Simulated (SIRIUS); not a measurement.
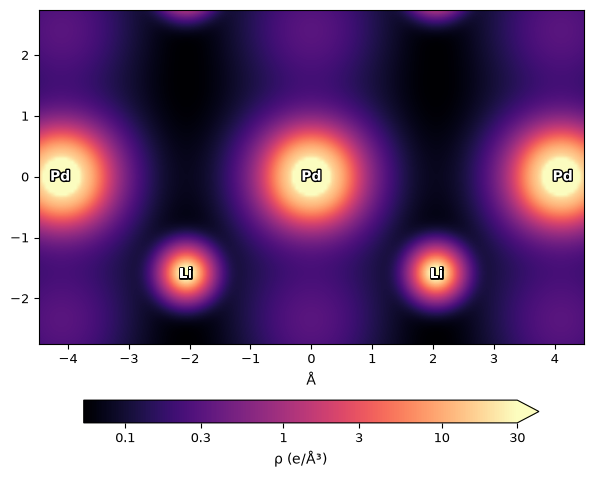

The picture shows: LiPd. Total electron density on the (110) plane of the conventional cell.

Space group P-6m2.

All numbers below come from Kohn-Sham DFT of a periodic cell, PBE, all-electron FP-LAPW in SIRIUS.

Input

```
{
  "control": {
    "processing_unit": "cpu",
    "std_evp_solver_name": "lapack",
    "gen_evp_solver_name": "lapack",
    "verbosity": 2,
    "print_forces": true,
    "ortho_rf": true,
    "use_second_variation": true,
    "rmt_max": 3.0,
    "num_bands_to_print": 20,
    "save_wf": true
  },
  "parameters": {
    "electronic_structure_method": "full_potential_lapwlo",
    "xc_functionals": ["XC_GGA_X_PBE", "XC_GGA_C_PBE"],
    "core_relativity": "dirac",
    "valence_relativity": "iora",
    "num_fv_states": 20,
    "smearing": "fermi_dirac",
    "smearing_width": 0.0018374661,
    "pw_cutoff": 20,
    "gk_cutoff": 3.49,
    "lmax_apw": 10,
    "lmax_rho": 8,
    "lmax_pot": 8,
    "num_mag_dims": 0,
    "auto_rmt": 0,
    "ngridk": [11, 11, 7],
    "shiftk": [0, 0, 0],
    "num_dft_iter": 80,
    "energy_tol": 1e-07,
    "density_tol": 1e-05,
    "use_symmetry": true
  },
  "settings": {"tol_ne": 1e-10},
  "iterative_solver": {"type": "exact"},
  "mixer": {"type": "anderson", "beta": 0.5, "max_history": 8},
  "unit_cell": {
    "lattice_vectors": [[5.2294391047, 0.0, 0.0], [-2.6147195523, 4.5288271122, 0.0], [0.0, 0.0, 7.8057027304]],
    "atom_types": ["Li", "Pd"],
    "atom_files": {"Li": "Li.json", "Pd": "Pd.json"},
    "atoms": {"Li": [[0.0, 0.0, 0.0]], "Pd": [[0.3333333333, 0.6666666667, 0.5]]}
  }
}
```

Run with:

```sh
OMP_NUM_THREADS=1 sirius.scf --input=sirius_start.json --output=start.json
OMP_NUM_THREADS=1 sirius.scf --input=sirius.json --output=output.json --task=1
```

Below, planes, directions and counts refer to the conventional cell (a = 2.77 Å, b = 2.77 Å, c = 4.13 Å, α = 90.00°, β = 90.00°, γ = 120.00°).

Question: Describe what can be read from this map.

Answer: Atoms in the plane: Pd and Li. Li–Pd (2.61 Å): the density is about 0.23 e/Å³ at the midpoint. Between the atoms the lowest density in this plane is 0.05 e/Å³.

Run time: the PBE single point behind this (2 atoms in its input) took 50 s of wall time on one thread of Arm Neoverse V1. The host was shared, so the time is rough.
